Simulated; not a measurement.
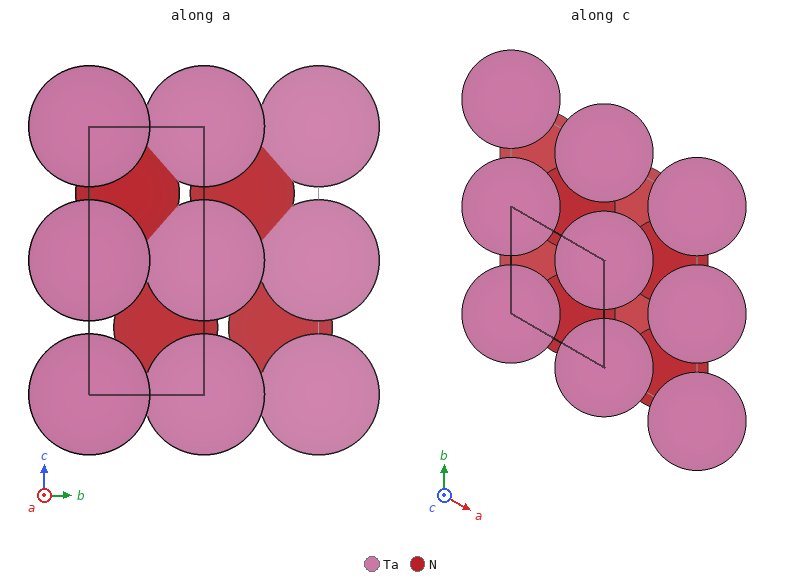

This space-filling model is shown along the a axis and along the c axis. A block of 2×2×1 cells is shown, with one conventional unit cell in solid outline.

TaN, space group P6_3/mmc (No. 194), a = 2.92 Å, b = 2.92 Å, c = 5.91 Å, α = 90.00°, β = 90.00°, γ = 120.00°.

All computed values are from DFT PBE, scalar-relativistic, plane waves, PAW. Settings: a cutoff energy of 420 eV, an 18×18×8 k-point grid, Fermi-Dirac smearing of 0.15 eV, no spin polarisation.

What is the band gap, if any?

Answer. No gap: in this calculation bands cross the Fermi level.

What is the pressure at this volume?

Answer. The computed pressure is 0.0 GPa, close to zero.

It goes back to a structure as deposited in the Crystallography Open Database. Earlier steps of the study may have refined or changed the cell and positions. A calculation with the program used it as input.

Run time: the run behind this (4 atoms in its input, 2 SCF iterations) took 7.8 s (wall time) on one thread of Intel Xeon Platinum 8259CL (Skylake/Cascade Lake), with a peak memory of 0.53 GiB. The host was shared, and the program was a development build.
